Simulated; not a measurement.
**Ga2Se3: single-point calculation (part 2 of 2)**

Ga2Se3 (slab, 20 atoms in the cell); DFT PBE, scalar-relativistic, plane waves, PAW, no spin polarisation; cutoff 420 eV, 4×4×1 k-mesh, Gaussian smearing of 0.05 eV. The structure derives from an entry of the Crystallography Open Database. It belongs to a series of runs on one base structure; here: (0 1 0) slab cut from the bulk.

## Output, continued
```
  k-point 1: bands = ["-47.7694", "-47.7673", "-47.6842", "-47.6623", "-47.6404", "-47.5191", "-47.5184", "-47.4452", "-47.4448", "-47.4374", "-47.4252", "-47.4016", "-47.3755", "-47.3639", "-47.3441", "-47.2935", "-47.2921", "-47.2528", "-47.2481", "-47.2293", "-47.2260", "-47.2067", "-47.1267", "-47.1083", "-47.1057", "-47.1003", "-47.0701", "-47.0696", "-47.0690", "-47.0424", "-47.0405", "-46.9921", "-46.9836", "-46.9703", "-46.9642", "-46.9608", "-46.9491", "-46.9348", "-46.9276", "-46.9005",
      "-46.6330", "-46.6304", "-46.5342", "-46.5311", "-46.5106", "-46.4706", "-46.4455", "-46.4308", "-46.3952", "-46.3749", "-46.2682", "-46.2629", "-46.1592", "-46.1388", "-46.1218", "-46.0976", "-46.0791", "-46.0408", "-45.9546", "-45.9419", "-15.1617", "-15.1111", "-15.0810", "-15.0287", "-15.0232", "-15.0096", "-14.9599", "-14.9486", "-14.9337", "-14.9232", "-14.8178", "-14.7974", "-14.7728", "-14.7610", "-14.7283", "-14.7277", "-14.6761", "-14.6721", "-14.6609", "-14.6491",
      "-14.6463", "-14.6339", "-14.6218", "-14.6040", "-14.5777", "-14.5637", "-14.5186", "-14.5103", "-14.4981", "-14.4885", "-14.3107", "-14.2785", "-14.2669", "-14.2510", "-14.2277", "-14.2002", "-14.1650", "-14.1486", "-14.1402", "-14.1155", "-13.4119", "-13.0324", "-12.6425", "-12.5097", "-12.2619", "-12.2018", "-12.0795", "-11.9141", "-11.7476", "-11.5293", "-11.1588", "-10.7723", "-6.6270", "-6.3161", "-6.1636", "-6.0567", "-5.6449", "-5.1530", "-4.9238", "-4.4177",
      "-3.6610", "-3.5787", "-3.3588", "-3.2605", "-3.0920", "-2.9740", "-2.7866", "-2.7113", "-2.6127", "-2.4100", "-2.2436", "-2.1591", "-1.9896", "-1.8963", "-1.7602", "-1.6276", "-1.4365", "-1.4012", "-1.2644", "-1.0881", "-0.9664", "-0.8503", "-0.6990", "-0.4578", "-0.2687", "0.0197", "0.1345", "0.3271", "0.4098", "0.8415", "1.5245", "2.2005", "2.5686", "2.7222", "2.9631", "3.1819", "3.2568", "3.6444", "3.8887", "4.1502",
      "4.2930", "4.4451", "4.5818", "4.7256", "4.8365", "5.0087", "5.1064", "5.2164", "5.3256", "5.3919", "5.5432", "5.6388", "5.7598", "5.8810", "5.9811", "6.1239", "6.1744", "6.3991"]
  k-point 2: bands = ["-47.7694", "-47.7673", "-47.6842", "-47.6623", "-47.6404", "-47.5191", "-47.5184", "-47.4452", "-47.4448", "-47.4374", "-47.4252", "-47.4016", "-47.3755", "-47.3639", "-47.3441", "-47.2935", "-47.2921", "-47.2528", "-47.2481", "-47.2293", "-47.2260", "-47.2067", "-47.1267", "-47.1083", "-47.1057", "-47.1003", "-47.0701", "-47.0696", "-47.0690", "-47.0424", "-47.0405", "-46.9921", "-46.9836", "-46.9703", "-46.9642", "-46.9608", "-46.9491", "-46.9348", "-46.9276", "-46.9005",
      "-46.6330", "-46.6304", "-46.5342", "-46.5311", "-46.5106", "-46.4706", "-46.4455", "-46.4308", "-46.3952", "-46.3749", "-46.2682", "-46.2629", "-46.1592", "-46.1388", "-46.1218", "-46.0976", "-46.0791", "-46.0408", "-45.9546", "-45.9419", "-15.1610", "-15.1117", "-15.0799", "-15.0292", "-15.0225", "-15.0095", "-14.9599", "-14.9485", "-14.9334", "-14.9229", "-14.8271", "-14.7959", "-14.7717", "-14.7608", "-14.7299", "-14.7271", "-14.6738", "-14.6702", "-14.6611", "-14.6469",
      "-14.6441", "-14.6346", "-14.6265", "-14.6043", "-14.5806", "-14.5678", "-14.5181", "-14.5103", "-14.4987", "-14.4890", "-14.3128", "-14.2778", "-14.2678", "-14.2511", "-14.2223", "-14.2022", "-14.1653", "-14.1495", "-14.1431", "-14.1153", "-13.1696", "-12.9496", "-12.7615", "-12.6102", "-12.3265", "-12.2053", "-12.1482", "-11.9676", "-11.7007", "-11.5949", "-11.1820", "-10.8004", "-6.5451", "-6.3184", "-5.9864", "-5.6871", "-5.2824", "-5.2105", "-4.9062", "-4.7107",
      "-3.6621", "-3.5259", "-3.4346", "-3.2911", "-3.2245", "-2.9119", "-2.7136", "-2.6842", "-2.6060", "-2.4668", "-2.2964", "-2.2493", "-1.9850", "-1.9556", "-1.9011", "-1.8078", "-1.5920", "-1.4422", "-1.3985", "-1.0860", "-0.9710", "-0.8668", "-0.7181", "-0.5498", "-0.3459", "-0.0759", "0.1255", "0.2685", "0.5190", "0.8440", "1.6546", "2.4854", "2.5389", "2.7093", "2.9368", "3.3046", "3.5879", "3.9470", "4.1188", "4.2255",
      "4.3190", "4.4151", "4.5349", "4.7450", "5.0312", "5.1122", "5.1447", "5.2858", "5.4025", "5.4627", "5.4828", "5.5799", "5.7915", "5.8697", "5.9489", "6.1332", "6.1717", "6.3054"]
  k-point 9: bands = ["-47.7694", "-47.7673", "-47.6842", "-47.6623", "-47.6404", "-47.5191", "-47.5184", "-47.4452", "-47.4448", "-47.4374", "-47.4252", "-47.4016", "-47.3755", "-47.3639", "-47.3441", "-47.2935", "-47.2921", "-47.2528", "-47.2481", "-47.2293", "-47.2260", "-47.2067", "-47.1267", "-47.1083", "-47.1057", "-47.1003", "-47.0701", "-47.0696", "-47.0690", "-47.0424", "-47.0405", "-46.9921", "-46.9836", "-46.9703", "-46.9642", "-46.9608", "-46.9491", "-46.9348", "-46.9276", "-46.9005",
      "-46.6330", "-46.6304", "-46.5342", "-46.5311", "-46.5106", "-46.4706", "-46.4455", "-46.4308", "-46.3952", "-46.3749", "-46.2682", "-46.2629", "-46.1592", "-46.1388", "-46.1218", "-46.0976", "-46.0791", "-46.0408", "-45.9546", "-45.9419", "-15.1463", "-15.1327", "-15.0803", "-15.0257", "-15.0234", "-15.0087", "-14.9616", "-14.9490", "-14.9349", "-14.9236", "-14.8255", "-14.7914", "-14.7695", "-14.7609", "-14.7328", "-14.7274", "-14.6740", "-14.6693", "-14.6606", "-14.6503",
      "-14.6461", "-14.6367", "-14.6263", "-14.6085", "-14.5728", "-14.5606", "-14.5186", "-14.5105", "-14.4976", "-14.4879", "-14.3172", "-14.2810", "-14.2663", "-14.2507", "-14.2207", "-14.2014", "-14.1652", "-14.1496", "-14.1431", "-14.1153", "-13.0649", "-12.9101", "-12.7240", "-12.6223", "-12.3475", "-12.2986", "-12.1068", "-11.9379", "-11.7930", "-11.6424", "-11.2847", "-10.7528", "-6.4069", "-6.3665", "-6.0560", "-6.0187", "-5.5212", "-5.3788", "-5.3322", "-4.7447",
      "-3.3999", "-3.3550", "-3.1385", "-2.9836", "-2.8278", "-2.7792", "-2.6299", "-2.5315", "-2.4541", "-2.2990", "-2.0933", "-1.9496", "-1.8791", "-1.8296", "-1.6881", "-1.6421", "-1.4718", "-1.3319", "-1.1655", "-0.9763", "-0.9495", "-0.8438", "-0.6984", "-0.4977", "-0.3429", "0.0650", "0.2119", "0.4410", "0.4724", "0.5903", "1.5544", "1.7913", "2.0290", "2.2728", "2.6545", "2.7715", "2.8177", "2.9041", "2.9720", "3.5509",
      "3.7429", "3.9745", "4.3163", "4.4055", "4.6929", "4.8252", "5.1555", "5.2708", "5.3237", "5.4451", "5.5873", "5.6402", "5.7253", "5.8798", "6.0927", "6.1783", "6.3128", "6.5303"]
```

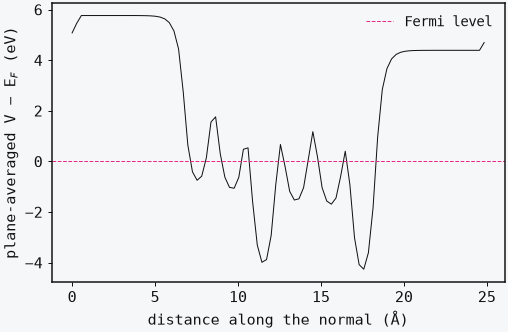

Figure 1. Plane average of the electrostatic potential energy of an electron across the cell, from the Fermi level. The vacuum level lies 4.39 eV above the Fermi level on the upper side and 5.76 eV on the lower.

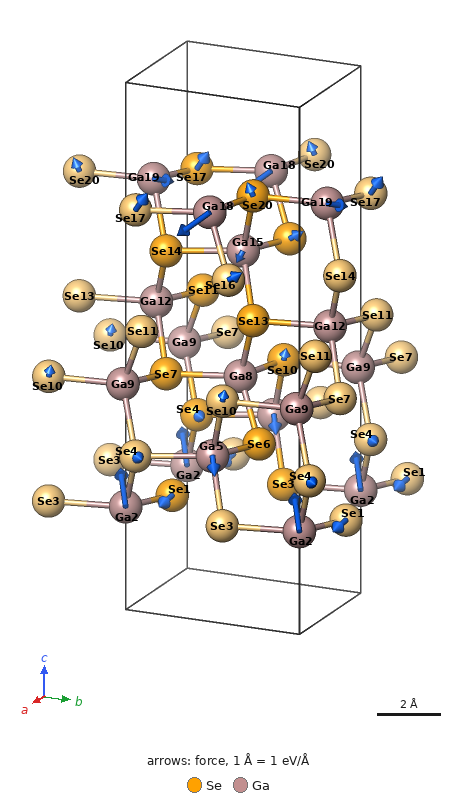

Figure 2. Forces on the atoms as blue arrows (ball-and-stick view of the cell of the calculation, with the vacuum cut short, seen slightly off an axis; neighbours outside the cell are drawn fainter; atoms are numbered from 1 in the order of the input); the smallest are left out. The largest act on Ga2 (1.80 eV/Å); Ga18 (1.47 eV/Å); Se1 (0.94 eV/Å); Se17 (0.89 eV/Å), among others. The geometry is not a stationary point of this energy.

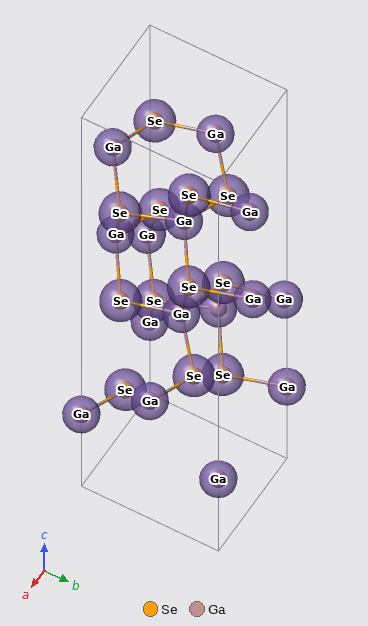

Figure 3. Isosurface of the valence charge density (pseudo) at 1 e/Å³ (purple), seen at an oblique angle. Sticks mark near contacts. At this value the density breaks into separate islands; it holds about 70 % of the electrons treated as valence (semicore included). It is pinched off along the Ga–Se (2.37 Å) and Ga–Se (2.48 Å) contacts. On the grid the lowest density along these lines, outside the cores, is 0.53 e/Å³ (Ga–Se, 2.37 Å) and 0.44 e/Å³ (Ga–Se, 2.48 Å). The fields are those of the smooth PAW valence density.

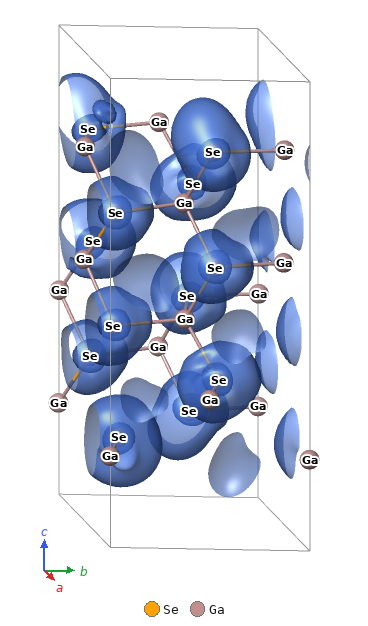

Figure 4. Isosurface of the ELF at 0.65 (blue), seen slightly off an axis. Only the valence region is drawn (cores and ρ < 0.01 e/Å³ removed). Sticks mark near contacts. Values along some short contacts: Ga–Se (2.37 Å): the ELF is about 0.65 at the midpoint. Ga–Se (2.48 Å): the ELF is about 0.65 at the midpoint.

This output came from the following input.

## Input file
```yaml
crystal:
  lattice:
    - [6.8059602554, 0.0, 0.0]
    - [2.1598061089, 6.4136337537, 0.0]
    - [0.0, 0.0, 25.114172697]
  atoms:
    - { symbol: Se, position: [0.6328783456, 0.1377418683, 0.2986361562] }
    - { symbol: Ga, position: [0.9991141318, 0.9988497666, 0.2991128448] }
    - { symbol: Se, position: [0.1626825001, 0.6132885532, 0.3028038559] }
    - { symbol: Se, position: [0.1626825001, 0.1132885532, 0.3769051309] }
    - { symbol: Ga, position: [0.9991141318, 0.4988497666, 0.380596142] }
    - { symbol: Se, position: [0.6328783456, 0.6377418683, 0.3810728306] }
    - { symbol: Se, position: [0.6438754443, 0.1077431462, 0.4554517755] }
    - { symbol: Ga, position: [0.5316495782, 0.4947766658, 0.458805535] }
    - { symbol: Ga, position: [0.0316495782, 0.9947766658, 0.4594567681] }
    - { symbol: Se, position: [0.1438754443, 0.6077431462, 0.4628105275] }
    - { symbol: Se, position: [0.1328783456, 0.1377418683, 0.5371894725] }
    - { symbol: Ga, position: [0.4991141318, 0.9988497666, 0.537666161] }
    - { symbol: Se, position: [0.6626825001, 0.6132885532, 0.5413571721] }
    - { symbol: Se, position: [0.6626825001, 0.1132885532, 0.6154584472] }
    - { symbol: Ga, position: [0.4991141318, 0.4988497666, 0.6191494583] }
    - { symbol: Se, position: [0.1328783456, 0.6377418683, 0.6196261469] }
    - { symbol: Se, position: [0.1438754443, 0.1077431462, 0.6940050918] }
    - { symbol: Ga, position: [0.0316495782, 0.4947766658, 0.6973588513] }
    - { symbol: Ga, position: [0.5316495782, 0.9947766658, 0.6980100843] }
    - { symbol: Se, position: [0.6438754443, 0.6077431462, 0.7013638438] }
basis:
  ecutwfc: 420
kpoints:
  mp_grid: { grid: [4, 4, 1] }
hamiltonian:
  xc: pbe
scf:
  occupations: { method: gaussian, width: 0.05 }
output:
  forces: true
  stress: true
  eigenvalues: true
  write_density: true
  write_potential: true
  elf: true
  volumetric_format: npy
efield:
  axis: 3
  dipole_correction: true
  ramp_width: 0.04
```

Run as:
```bash
dft run input.yaml --threads 2 --pin off --max-ram 5120MiB --backend cpu --events-out ev --progress --plain --runs-dir out
```

## Key numbers

```tsv
quantity	value
outcome	converged
electrons treated	296
free energy	−95899.9459 eV
work function, top face	4.39 eV
work function, bottom face	5.76 eV
Fermi energy	0.418 eV
gap on the k-point mesh	none (metallic)
work function (upper face)	4.39 eV
largest force (length of the vector)	1.803 eV/Å
hardware	2 threads of Arm Neoverse V2, 24 GiB of memory available, shared host
wall time	3.1 min (CPU time 6.2 min)
peak memory	2.8 GiB
```

## Notes

Warnings of the run: the exchange-correlation potential is rough where the density is thin.
